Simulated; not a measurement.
Band-structure calculation, with input and output: Bi2Te3 (part 2 of 2)

Bi2Te3 (R-3m, 5 atoms in the cell); DFT, r2SCAN, plane waves, PAW, no spin polarisation; cutoff 500 eV, 8×8×8 k-mesh, fixed occupations. The structure derives from an entry of the Crystallography Open Database. The geometry comes from this level: r2scan-rvv10 (a point of a series of strains).

Geometry of the input (Å; fractional positions):
```
2.1958  1.2678  10.4504
-2.1958  1.2678  10.4504
0.0000  -2.5355  10.4504
Bi 0.3984  0.3984  0.3984
Bi 0.6016  0.6016  0.6016
Te 0.0000  0.0000  0.0000
Te 0.2136  0.2136  0.2136
Te 0.7864  0.7864  0.7864
```

File bands.tsv, continued
```
0.000000	-37.373237	-37.373237	-37.371898	-37.371898	-37.361877	-37.361877	-37.360426	-37.360426	-37.355635	-37.355323	-37.216946	-37.211721	-37.211721	-37.178959	-37.178959	-23.944028	-23.944028	-23.942017	-23.942017	-23.934131	-23.932867	-23.929808	-23.929808	-23.928424	-23.928424	-13.690215	-13.037941	-11.535940	-9.091090	-8.363157	-2.111351	-2.017785	-1.750392	-1.750392	-1.615222	-1.615222	-0.860166	-0.860166	0.000000	0.693546	0.999149	0.999149	2.213957	2.325700
0.300620	-37.373241	-37.373241	-37.371898	-37.371898	-37.361877	-37.361877	-37.360427	-37.360427	-37.355638	-37.355320	-37.216946	-37.211723	-37.211723	-37.178960	-37.178960	-23.944033	-23.944033	-23.942018	-23.942018	-23.934095	-23.932903	-23.929817	-23.929817	-23.928417	-23.928417	-13.602444	-13.222766	-11.231681	-9.698870	-7.883658	-2.721019	-1.819193	-1.819193	-1.444241	-1.444241	-1.365702	-1.030314	-1.030314	-0.289899	0.971810	1.308546	1.308546	2.014566	2.014566
1.226360	-37.372739	-37.371760	-37.371690	-37.371084	-37.362856	-37.361596	-37.361494	-37.359827	-37.354580	-37.354571	-37.216218	-37.212057	-37.212028	-37.178226	-37.178128	-23.948944	-23.948907	-23.946053	-23.940848	-23.928584	-23.928567	-23.927637	-23.927259	-23.924786	-23.924423	-11.272139	-11.239897	-10.934350	-10.915261	-10.892598	-4.726700	-4.248059	-4.236902	-3.800254	-3.247014	-2.638079	-1.743372	-0.978184	-0.735975	1.591932	1.898593	2.726532	3.648951	4.502312
1.432588	-37.372739	-37.371760	-37.371690	-37.371084	-37.362856	-37.361596	-37.361494	-37.359827	-37.354580	-37.354571	-37.216218	-37.212057	-37.212028	-37.178226	-37.178128	-23.948944	-23.948907	-23.946053	-23.940848	-23.928584	-23.928567	-23.927637	-23.927259	-23.924786	-23.924423	-11.272139	-11.239897	-10.934350	-10.915261	-10.892598	-4.726700	-4.248059	-4.236902	-3.800254	-3.247014	-2.638079	-1.743372	-0.978184	-0.735975	1.591932	1.898593	2.726532	3.648951	4.502312
1.937568	-37.372823	-37.372158	-37.372123	-37.370533	-37.362443	-37.362343	-37.360932	-37.359928	-37.354694	-37.354610	-37.216307	-37.212181	-37.211831	-37.178872	-37.177643	-23.956860	-23.953726	-23.938936	-23.935798	-23.935590	-23.933641	-23.924572	-23.922931	-23.922692	-23.922209	-11.828537	-11.797964	-11.276145	-10.402582	-10.025969	-5.219688	-3.407483	-3.392010	-3.226274	-2.952694	-2.806459	-2.100764	-0.962494	-0.572171	0.977576	1.537120	2.906020	3.152333	3.798610
2.431909	-37.372739	-37.371737	-37.371707	-37.371089	-37.362859	-37.361571	-37.361519	-37.359826	-37.354577	-37.354572	-37.216217	-37.212050	-37.212035	-37.178201	-37.178152	-23.948904	-23.948805	-23.946172	-23.940883	-23.928530	-23.928235	-23.927946	-23.927268	-23.924697	-23.924560	-11.240162	-11.237801	-10.930836	-10.925975	-10.918903	-4.741397	-4.296995	-4.204828	-3.806495	-2.954754	-2.932891	-1.615860	-1.172288	-0.685549	1.531160	2.342961	2.351990	3.901047	4.217141
2.633791	-37.372739	-37.371737	-37.371707	-37.371089	-37.362859	-37.361571	-37.361519	-37.359826	-37.354577	-37.354571	-37.216217	-37.212050	-37.212035	-37.178201	-37.178152	-23.948904	-23.948805	-23.946172	-23.940883	-23.928530	-23.928235	-23.927946	-23.927268	-23.924697	-23.924560	-11.240162	-11.237801	-10.930836	-10.925975	-10.918903	-4.741397	-4.296995	-4.204828	-3.806495	-2.954754	-2.932891	-1.615860	-1.172288	-0.685549	1.531160	2.342961	2.351990	3.901047	4.217141
3.096662	-37.372823	-37.372158	-37.372125	-37.370532	-37.362446	-37.362341	-37.360934	-37.359929	-37.354694	-37.354609	-37.216307	-37.212182	-37.211831	-37.178873	-37.177643	-23.956824	-23.953760	-23.938952	-23.935791	-23.935572	-23.933663	-23.924543	-23.922934	-23.922717	-23.922207	-11.832213	-11.810238	-11.180547	-10.623531	-9.872894	-4.941473	-4.170900	-3.796868	-3.364826	-2.473471	-1.812549	-1.744983	-1.350007	-1.055835	1.339566	1.675977	2.238433	3.031451	3.204114
```

File rho_z.tsv
```
# z_ang	rho[e/angstrom^3]
# format = dft-planar-average/11
# lattice	2.195810669	1.267751881	10.450391614
# lattice	-2.195810669	1.267751881	10.450391614
# lattice	0.000000000	-2.535503762	10.450391614
# sites	5
# site	83	0.000000000	0.000000000	12.488828413
# site	83	0.000000000	0.000000000	18.862346428
# site	52	0.000000000	0.000000000	0.000000000
# site	52	0.000000000	0.000000000	6.695742889
# site	52	0.000000000	0.000000000	24.655431953
0.000000	4.600570e-1
0.298711	4.537810e-1
0.597421	4.393012e-1
0.896132	4.264360e-1
1.194842	4.236535e-1
1.493553	4.334701e-1
1.792263	4.527472e-1
2.090974	4.749023e-1
2.389684	4.914191e-1
2.688395	4.949702e-1
2.987105	4.841384e-1
3.285816	4.640575e-1
3.584526	4.421828e-1
3.883237	4.250382e-1
4.181947	4.170357e-1
4.480658	4.184704e-1
4.779369	4.248989e-1
5.078079	4.307082e-1
5.376790	4.328571e-1
5.675500	4.307082e-1
5.974211	4.248989e-1
6.272921	4.184704e-1
6.571632	4.170357e-1
6.870342	4.250382e-1
7.169053	4.421828e-1
7.467763	4.640575e-1
7.766474	4.841384e-1
8.065184	4.949702e-1
8.363895	4.914191e-1
8.662605	4.749023e-1
8.961316	4.527472e-1
9.260026	4.334701e-1
9.558737	4.236535e-1
9.857448	4.264360e-1
10.156158	4.393012e-1
10.454869	4.537810e-1
```

File v_z.tsv
```
# z_ang	v_es[eV]	v_tot[eV]
# format = dft-planar-average/11
# xc	r2scan
# density_cutoff_ev	2000
# datasets	Bi=:simpson_from_first_knot:soft:shift=0	Te=:simpson_from_first_knot:soft:shift=0
# lattice	2.195810669	1.267751881	10.450391614
# lattice	-2.195810669	1.267751881	10.450391614
# lattice	0.000000000	-2.535503762	10.450391614
# sites	5
# site	83	0.000000000	0.000000000	12.488828413
# site	83	0.000000000	0.000000000	18.862346428
# site	52	0.000000000	0.000000000	0.000000000
# site	52	0.000000000	0.000000000	6.695742889
# site	52	0.000000000	0.000000000	24.655431953
0.000000	8.685729e0	-8.492989e-1
0.298711	8.675171e0	-8.551299e-1
0.597421	8.634589e0	-9.009314e-1
0.896132	8.555427e0	-1.002227e0
1.194842	8.463367e0	-1.106068e0
1.493553	8.388711e0	-1.179123e0
1.792263	8.304044e0	-1.270870e0
2.090974	8.132559e0	-1.466429e0
2.389684	7.800143e0	-1.828199e0
2.688395	7.276844e0	-2.369026e0
2.987105	6.582660e0	-3.068879e0
3.285816	5.789973e0	-3.872358e0
3.584526	5.016954e0	-4.671605e0
3.883237	4.365872e0	-5.359988e0
4.181947	3.868361e0	-5.897084e0
4.480658	3.516066e0	-6.285480e0
4.779369	3.298987e0	-6.523985e0
5.078079	3.202697e0	-6.617811e0
5.376790	3.182530e0	-6.630776e0
5.675500	3.202697e0	-6.617811e0
5.974211	3.298987e0	-6.523985e0
6.272921	3.516066e0	-6.285480e0
6.571632	3.868361e0	-5.897084e0
6.870342	4.365872e0	-5.359988e0
7.169053	5.016954e0	-4.671605e0
7.467763	5.789973e0	-3.872358e0
7.766474	6.582660e0	-3.068879e0
8.065184	7.276844e0	-2.369026e0
8.363895	7.800143e0	-1.828199e0
8.662605	8.132559e0	-1.466429e0
8.961316	8.304044e0	-1.270870e0
9.260026	8.388711e0	-1.179123e0
9.558737	8.463367e0	-1.106068e0
9.857448	8.555427e0	-1.002227e0
10.156158	8.634589e0	-9.009314e-1
10.454869	8.675171e0	-8.551299e-1
```

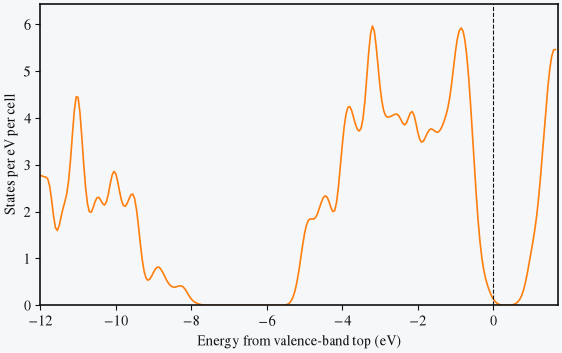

Fig. 1: Density of states (the curve is built from the levels of the k mesh with Gaussians 0.3 eV wide, which also blur the band edges), with energies from the valence-band top. There is a gap of 0.69 eV on the k-point mesh. The curves stop near 1.7 eV above the Fermi level, where the computed bands end. Small ripples come from the finite k-point mesh.

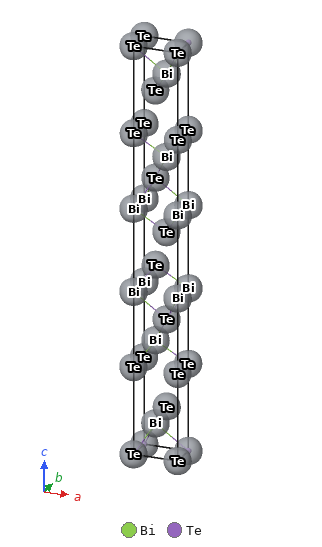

Fig. 2: Isosurface of the valence charge density (pseudo) at 0.5 e/Å³ (grey), seen slightly off an axis. Sticks mark near contacts. The outline is the cell set on symmetry axes. At this value the density breaks into separate islands; it holds about 75 % of the electrons treated as valence (semicore included). It is pinched off along the Bi–Te (3.06 Å) and Bi–Te (3.25 Å) contacts. On the grid the lowest density along these lines, outside the cores, is 0.29 e/Å³ (Bi–Te, 3.06 Å) and 0.2 e/Å³ (Bi–Te, 3.25 Å). In a PAW calculation such maps are meaningful between the atoms, not at the nuclei.

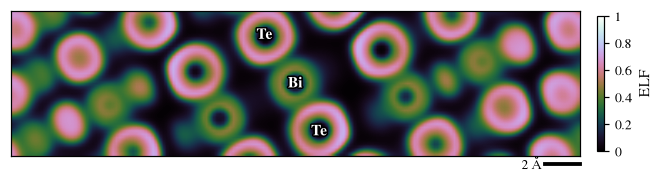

Fig. 3: Electron localisation function on the (111) plane of the conventional cell. Atoms in the plane: Bi and Te. Bi–Te (3.06 Å): the ELF peaks at about 0.70 in the valence shell of Te, 1.3 Å from its nucleus, and drops to about 0.35 between the two atoms. Bi–Te (3.25 Å): the ELF peaks at about 0.65 in the valence shell of Te, 1.3 Å from its nucleus, and drops to about 0.35 between the two atoms. The strong features right at Bi lie inside the PAW spheres (semicore, d or f shells) and say nothing about bonding.

Time and hardware: the r2SCAN single point behind this (5 atoms in its input) took 21 s of wall time on 4 threads of Arm Neoverse V1, with a peak memory of 1.2 GiB. The command was `dft run input.yaml --threads 4 --pin off --max-ram 4608MiB --backend cpu --events-out ev --progress --plain --runs-dir out`. The host was shared, and the program was a development build.
